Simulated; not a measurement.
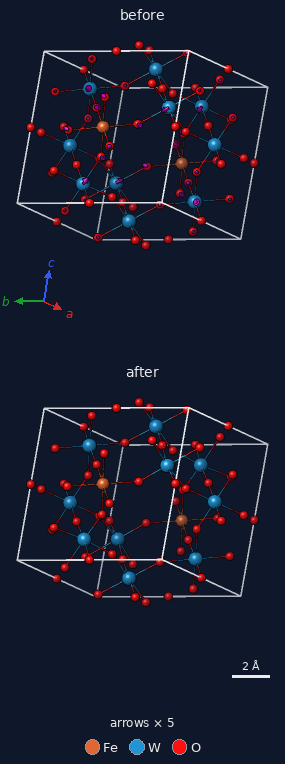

The structure of a defect cell of composition FeW8O27 before (top) and after (bottom) a relaxation, at one scale. The purple arrows give the displacements, 5 times their true length.

A ball-and-stick model of the cell of the calculation, seen from a free direction.

Case: Fe on a W site (f), charge +0, atoms relaxed at the host's cell.

Method: DFT PBE+U, scalar-relativistic, plane waves, PAW. Settings: plane-wave cutoff 420 eV; k-point mesh 2 × 2 × 2; occupations gaussian; smearing width 0.01 eV; mesh shifted by (0.5, 0.5, 0.5); U Fe 5.3, W 6.2 eV; collinear spin; atoms relaxed in a fixed cell; force threshold 0.025 eV/Å; at most 45 steps.

**Summarise the run.**

The largest moves, 0.11 Å, are those of W atoms. Largest moves by element: W 0.11 Å, O 0.08 Å. Fe stays in place. The lattice vectors keep their values. Some distances before and after: O–W 1.917 → 1.783 Å, O–W 1.914 → 1.804 Å, O–W 1.917 → 2.024 Å, O–W 1.917 → 1.989 Å. Among the angles between lasting bonds that change: O–W–O 180.0° → 173.3°, W–O–W 152.2° → 145.5°, O–W–O 180.0° → 173.9°. The energy falls by 0.805 eV per cell of the calculation in 7 accepted moves (9 points after the start). The largest force component goes from 2 to 0.015 eV/Å. The line search rejected the trial steps at points 3, 5 of the run, counted from 0. The run took 4.8 min on 4 threads of AMD EPYC 7R43 64-Core Processor (Zen 3) (shared host), peak memory 2.2 GiB.

Limits of the set-up: the k-point mesh is coarse for a cell with partly filled bands; the periodic images lie only 8.4 Å apart, so the values are limited by the cell's size.
